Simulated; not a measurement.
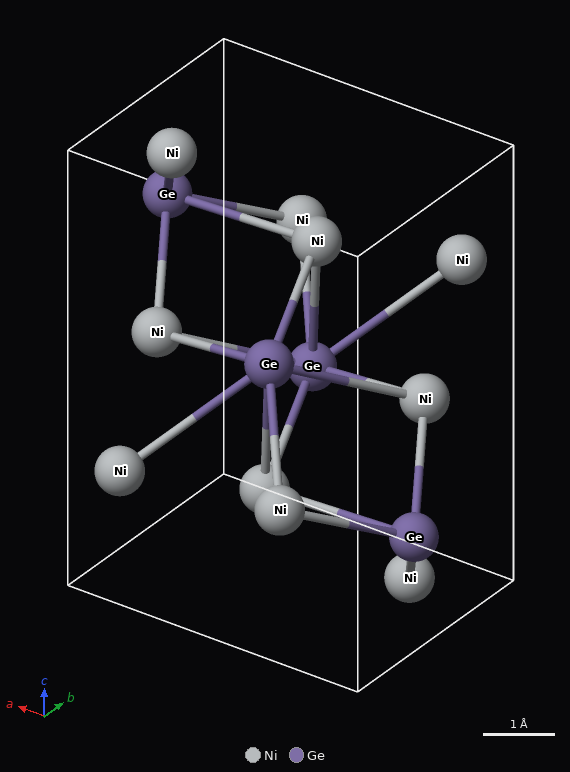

Drawn in the ball-and-stick manner and seen from a general direction. The conventional unit cell is outlined; an atom on or near a face, edge or corner is repeated at each equivalent position.

Ni2Ge, space group Pnma (No. 62), a = 5.05 Å, b = 3.79 Å, c = 7.18 Å, α = 90.00°, β = 90.00°, γ = 90.00°.

Results below were computed with DFT PBEsol, scalar-relativistic, plane waves, PAW; the settings were wavefunction cutoff 420 eV, k-mesh 8×10×6, Gaussian smearing of 0.1 eV, no spin polarisation (a spin-restricted run, not always the ground state).

### What is the electronic character?

No gap: in this calculation bands cross the Fermi level.

### Would the cell expand or shrink if it could?

The computed pressure is 0.0 GPa, close to zero.

Provenance: a structure listed in the Materials Project. Earlier steps of the study, as a rule a relaxation of our own, may have changed the cell and positions, so they can lie some per cent off the listed ones. A calculation with the program used it as input.

Cost: the PBEsol single point behind this (12 atoms in its input) needed 82 s of wall time on 2 threads of AMD EPYC 9R45 (Zen 5), with a peak memory of 2.8 GiB. The host was shared with other jobs. The program was a development build.
